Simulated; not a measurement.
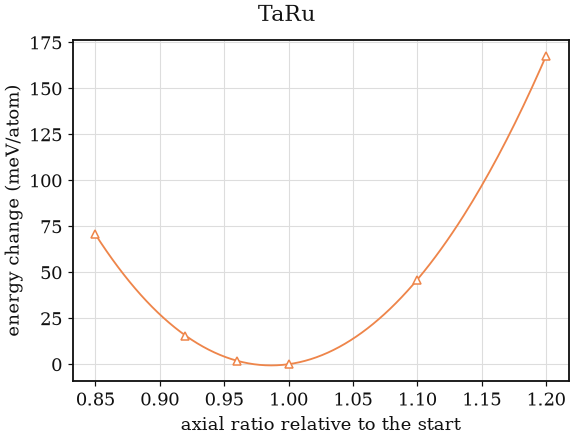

The plot gives the computed energy change against relative axial ratio for TaRu, space group Cmmm (No. 65).

Structure:
```yaml
crystal:
  lattice:
    - [1.65412, -2.34161, 0.00000]
    - [1.65412, 2.34161, 0.00000]
    - [0.00000, 0.00000, 4.16242]
  atoms:
    - { symbol: Ta, position: [0.50000, 0.50000, 0.50000] }
    - { symbol: Ru, position: [0.00000, 0.00000, 0.00000] }
```

Method: deformation of a crystal at fixed volume, lengths along the axis scaled against those across it, fractional coordinates fixed, by plane-wave density functional theory with PAW datasets, free energies less that of the undisturbed cell; scalar-relativistic. Level: r2SCAN, no spin polarisation.

- wave cutoff: 500 eV
- k mesh: 20×20×12
- occupations: Gaussian
- smearing width: 0.15 eV
- k shift: (0, 0, 0) (mesh steps)
- start: as given
- path: axial
- axis direction: (0, 0, 1) (Cartesian unit vector)

### Where is the energy change lowest, and are there other minima?

The lowest computed point is at relative axial ratio 1.00 (0 meV/atom), and no other minimum shows.

Caveats: reference crystal is not relaxed; the atomic fractions, and in a volume scan the shape, are frozen while scaling, which makes layered, chain and framework solids too stiff.

Time and hardware: 5 of the runs behind this (r2SCAN single point; inputs of 2 atoms) needed 86 s to 2.1 min of wall time each (median 1.9 min), on one thread of Intel Xeon at 2.5 GHz (Skylake/Cascade Lake). Launch command: `dft run input.yaml --threads 1 --pin off --max-ram 2560MiB --backend cpu --events-out ev --progress --plain --runs-dir out`. The hosts were shared, and the program was a development build.
